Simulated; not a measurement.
```
Mg Sn O
1.0
     4.82652   -4.82837   -6.47633
     4.82652    4.82837    6.47633
    -4.82652   -4.82837    6.47633
Mg Sn O
1 15 32
Direct
  0.50000 0.37500 0.37500
  0.50000 0.62246 0.62246
  0.00000 0.37500 0.87500
  0.00000 0.62500 0.12500
  0.00000 0.87500 0.37500
  0.00000 0.12500 0.62500
  0.50000 0.87500 0.87500
  0.50000 0.12754 0.12754
  0.50000 0.00174 0.49807
  0.50000 0.25194 0.74826
  0.00304 0.00268 0.00268
  0.00304 0.25036 0.25036
  0.99696 0.49964 0.49964
  0.99696 0.74732 0.74732
  0.50000 0.49806 0.00174
  0.50000 0.74826 0.25193
  0.49999 0.15176 0.34683
  0.49999 0.40317 0.59824
  0.00008 0.15349 0.84663
  0.00008 0.40345 0.09659
  0.99985 0.65338 0.34652
  0.99985 0.90333 0.59647
  0.49997 0.65207 0.84680
  0.49997 0.90317 0.09790
  0.80667 0.52832 0.52835
  0.80766 0.77969 0.77972
  0.30590 0.52914 0.02677
  0.30506 0.77752 0.27755
  0.30591 0.02674 0.52917
  0.30506 0.27751 0.77755
  0.80440 0.02718 0.02722
  0.80766 0.27794 0.27797
  0.19333 0.22168 0.22165
  0.19234 0.47206 0.47203
  0.69410 0.22086 0.72323
  0.69494 0.47249 0.97245
  0.69409 0.72326 0.22083
  0.69494 0.97248 0.47245
  0.19560 0.72282 0.72278
  0.19234 0.97031 0.97028
  0.50001 0.34683 0.15176
  0.50001 0.59824 0.40317
  0.99992 0.34655 0.65341
  0.99992 0.59651 0.90337
  0.00015 0.84667 0.15353
  0.00015 0.09662 0.40348
  0.50003 0.84683 0.65210
  0.50003 0.09793 0.90320
```

Level of theory: DFT PBE, scalar-relativistic, plane waves, PAW.

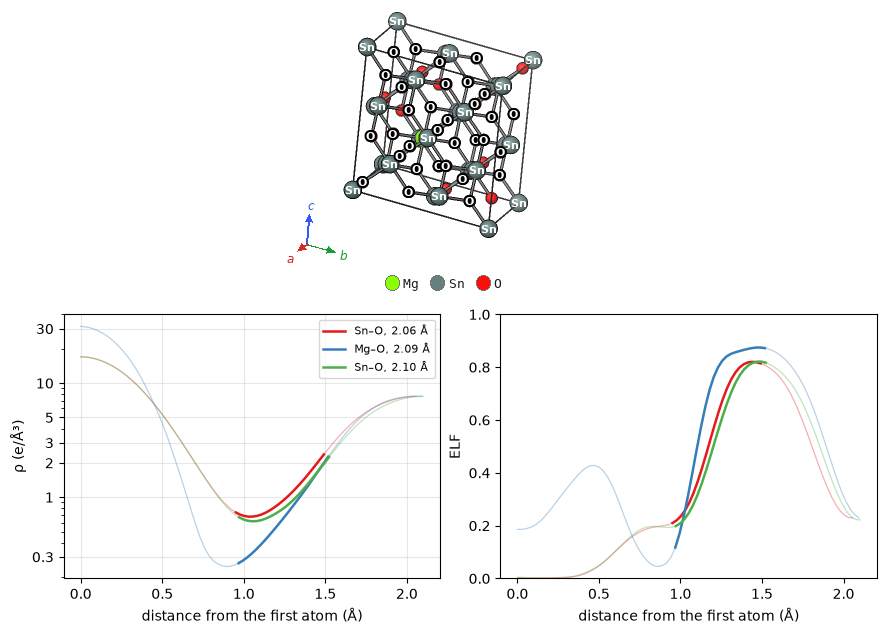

MgSn$_{15}$O$_{32}$ (cell with a defect). Valence pseudo-density and electron localisation function along straight lines between neighbouring atoms. Thin, pale parts lie inside the atomic spheres. The structure is drawn too.

In a PAW calculation such maps are meaningful between the atoms, not at the nuclei.

Question: Compare the contacts.

Answer: Sn–O (2.06 Å): the density is about 0.68 e/Å³ at the midpoint; the ELF peaks at about 0.80 in the valence shell of O, 0.6 Å from its nucleus, and is about 0.25 at the midpoint; no shared electron pair shows on this line.
Mg–O (2.09 Å): ρ at the midpoint is about 0.32 e/Å³; the ELF peaks at about 0.85 in the valence shell of O, 0.6 Å from its nucleus, and is about 0.30 at the midpoint; an ionic contact with no shared pair.
Sn–O (2.10 Å): the density is about 0.62 e/Å³ at the midpoint; the ELF peaks at about 0.80 in the valence shell of O, 0.6 Å from its nucleus, and is about 0.25 at the midpoint (no shared electron pair shows on this line).

Run time: the PBE relaxation behind this (48 atoms in its input) took 1.7 min of wall time on 4 threads of Arm Neoverse V1, with a peak memory of 2.8 GiB. The command was `dft run input.yaml --threads 4 --pin off --max-ram 6144MiB --backend cpu --events-out ev --progress --plain --runs-dir out`. The host was shared, and the program was a development build.
